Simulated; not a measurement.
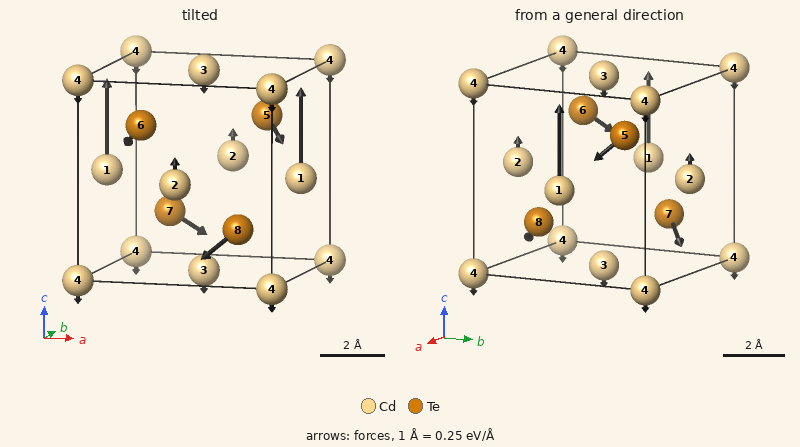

The crystal in a spheres-only representation, seen slightly off an axis and from a general direction. The lines enclose the simulation cell; boundary atoms appear with their images. The arrows are the computed forces on the atoms.

System: CdTe. The calculation: DFT LDA, scalar-relativistic, plane waves, PAW, with a kinetic-energy cutoff of 420 eV, 4×4×4 k-mesh, Gaussian smearing of 0.05 eV, no spin polarisation.

Q: Has this structure been optimised to equilibrium?

A: No. The atoms still feel forces of up to about 0.61 eV/Å, far above a usual threshold of 0.01 to 0.03 eV/Å.

Q: Which atom feels the largest force?

A: Cd1, about 0.61 eV/Å.

Starting structure: a structure as deposited in the Crystallography Open Database. The cell was then strained or its atoms displaced on purpose. A calculation with the program used it as input.

Time and hardware: the LDA single point behind this (8 atoms in its input) needed 29 s on 2 threads of Arm Neoverse V1, with a peak memory of 0.7 GiB. The host was shared with other jobs. The program was a development build.
